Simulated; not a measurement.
```
CELL_PARAMETERS angstrom
0.00000 -7.65439 0.00000
0.00000 -3.82720 7.65439
-7.65439 -3.82720 0.00000
ATOMIC_POSITIONS crystal
W 0.76462 0.97075 0.50000
W 0.50000 0.50000 0.50000
W 0.23538 0.02925 0.50000
W 0.00000 0.00000 0.00000
W 0.76462 0.50000 0.97075
W 0.50000 0.00000 0.00000
W 0.23538 0.50000 0.02925
O 0.12278 0.25443 0.50000
O 0.87722 0.74557 0.50000
O 0.62369 0.25262 0.50000
O 0.37631 0.74738 0.50000
O 0.12459 0.75108 0.99973
O 0.87541 0.24892 0.00027
O 0.62432 0.75108 0.00027
O 0.37568 0.24892 0.99973
O 0.50000 0.50000 0.00000
O 0.25000 0.00000 0.00000
O 0.00000 0.50000 0.00000
O 0.75000 0.00000 0.00000
O 0.50000 0.00000 0.50000
O 0.24636 0.50000 0.50000
O 0.00000 0.00000 0.50000
O 0.75364 0.50000 0.50000
O 0.87541 0.00027 0.24892
O 0.62369 0.50000 0.25262
O 0.37568 0.99973 0.24892
O 0.12278 0.50000 0.25443
O 0.87722 0.50000 0.74557
O 0.62432 0.00027 0.75108
O 0.37631 0.50000 0.74738
O 0.12459 0.99973 0.75108
```

Hubbard U of 6.2 eV on W d only; spin-polarised.

All numbers below come from DFT PBE+U, scalar-relativistic, plane waves, PAW.

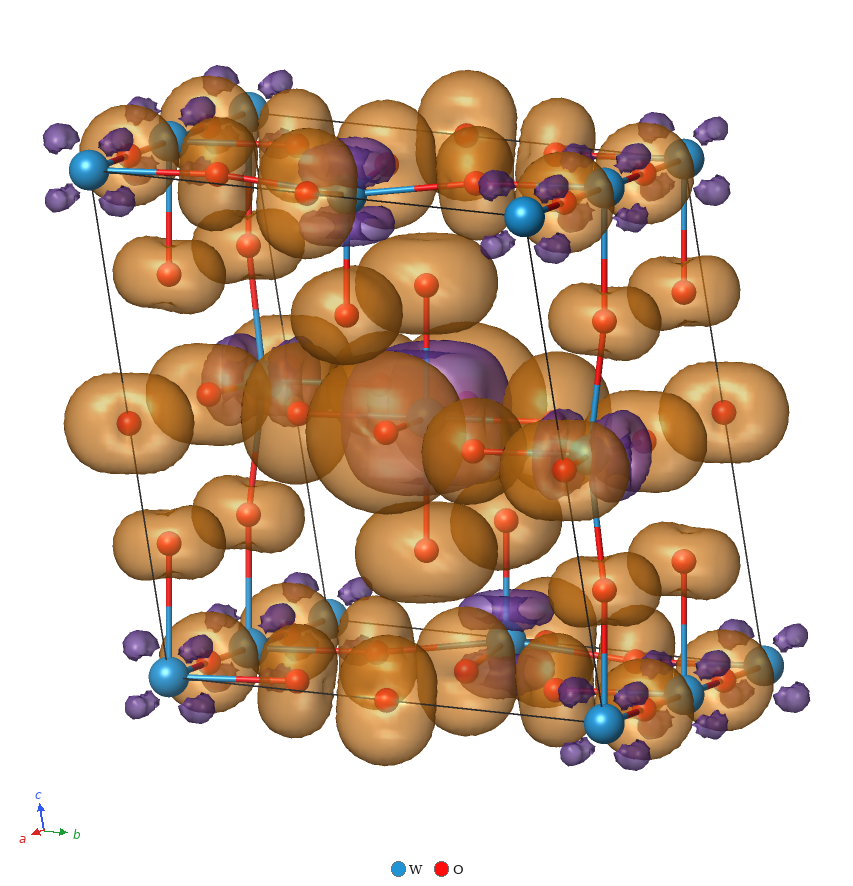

W$_{7}$O$_{24}$ (cell with a defect). Isosurfaces of the spin density at +0.02 (orange) and −0.02 e/Å³ (purple), seen slightly off an axis. Sticks mark near contacts.

### Which atoms carry the moments, and with what signs?

The largest spin moments sit on O: +1.0 μB (×2) and +0.4 μB (×4) in one cell of 31 atoms, with smaller moments on other sites: W (up to −0.20 μB) and O (up to +0.18 μB): parallel moments on the main sites in this solution. The cell of the calculation (31 atoms) carries 6.0 μB of net spin moment.
